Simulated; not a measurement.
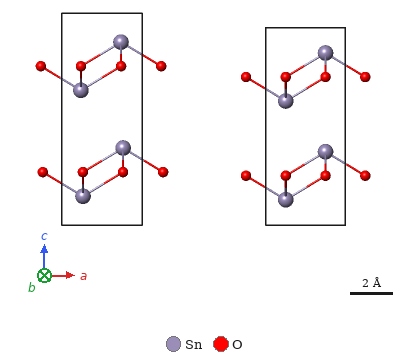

Two geometries of crystalline SnO (set up in Cmce), drawn at one scale. One is the start of a relaxation, the other its converged end. A polyhedral model of the cell of the calculation, seen along the b axis.

Theory: DFT PBE+D3(BJ), scalar-relativistic, plane waves, PAW. Settings: plane-wave cutoff 420 eV; k-point mesh 10 × 10 × 4; occupations gaussian; smearing width 0.02 eV; no spin polarisation; cell and atoms relaxed; force threshold 0.01 eV/Å; at most 80 steps.

> Which one is relaxed?

The right one is the relaxed one. Over 6 accepted moves (8 points after the start) the energy falls by 0.101 eV per cell of the calculation. The largest force component goes from 0.068 to 0.00064 eV/Å. The pressure goes from −2.17 to −0.02 GPa. At 2 points the geometry stayed and the basis and grid were re-selected for the new cell (energy shift of 19.1 meV per cell of the calculation at most each time). The largest moves relative to the cell, 0.10 Å, are those of Sn atoms. By element the largest moves are Sn 0.10 Å, O 0.06 Å. The drawn cell changes as follows: a = b 3.871 → 3.837 Å (−0.9 %), c 10.222 → 9.527 Å (−6.8 %); the volume changes by −8.4 %. Some distances before and after: O–Sn 2.264 → 2.241 Å. The space group (tolerance 0.01 Å) goes from Cmce (No. 64) to P4/nmm (No. 129). The run took 4.1 min on 2 threads of Intel(R) Xeon(R) Processor @ 2.70GHz (shared host), peak memory 0.81 GiB.
